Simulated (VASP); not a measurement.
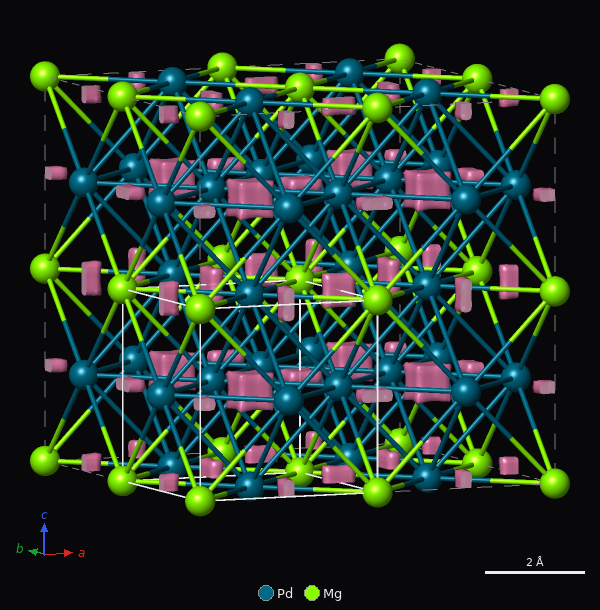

The pink surface encloses the points that the centre of a probe sphere of radius 0.25 Å can occupy in MgPd3 (Pm-3m), computed on a grid of about 0.11 Å (2×2×2 cells shown, view slightly off an axis; pale faces close the region where the box cuts it).

Atoms are hard spheres with metallic radii: Pd 1.37 Å, Mg 1.60 Å.

The cell is taken from a cell listed in the Materials Project, as set up for an electronic-structure calculation.

Space group Pm-3m (No. 221). a = 3.936 Å, b = 3.936 Å, c = 3.936 Å, α = 90.00°, β = 90.00°, γ = 90.00°
```tsv
atom	site	symmetry	x	y	z
Pd	3c	4/mm.m	0.5000	0.0000	0.5000
Mg	1a	m-3m	0.0000	0.0000	0.0000
```

Q: Describe the connectivity of the accessible space.

A: They are isolated pockets that do not connect across cells.

Q: What share of the cell can the probe's centre reach?

A: About 1.5 % of the volume (0.91 Å³ of 61.0 Å³).

Q: Give the largest included and the largest free sphere.

A: The largest sphere that fits anywhere has a diameter of 1.20 Å; the largest that can travel through the crystal, about 0.3 Å.

Q: How does the connectivity change as the probe shrinks?

A: Below a radius of about 0.16 Å the space forms a three-dimensional network. These are grid estimates, good to about 0.05 Å.

The PBE single point behind this (4 atoms in its input) needed 50 s of wall time on one MPI rank of Intel Xeon Platinum 8375C (Ice Lake). Command: `mpirun -np 1 vasp_std > vasp.out`. The host was shared, so the time is rough.
